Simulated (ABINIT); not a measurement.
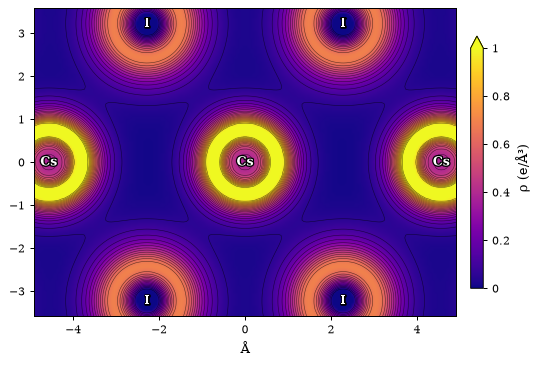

*CsI. Valence pseudo-density on the (101) plane of the conventional cell.*

Space group Pm-3m.

Computed with ABINIT, ABINIT Kohn-Sham DFT of a periodic cell, PBE, JTH PAW PBE v2.0.

Core electrons are frozen (PAW), and the valence fields are smoothed inside the atomic spheres.

Question: What does the map show?

Answer: Atoms in the plane: Cs and I. Cs–I (3.95 Å): ρ is about 0.06 e/Å³ halfway. Between the atoms the lowest density in this plane is 0.01 e/Å³.

Question: Does the calculation make it a metal, or give it a gap?

Answer: It is gapped, with a Kohn–Sham gap of 3.8 eV on the k-point mesh (the band edges may lie off the mesh, which would make the gap smaller).

Run time: the PBE single point behind this (2 atoms in its input) needed 4.7 s (wall time) on one thread of Arm Neoverse V1. Launch command: `abinit run.abi > log 2>&1`. The host was shared with other jobs.
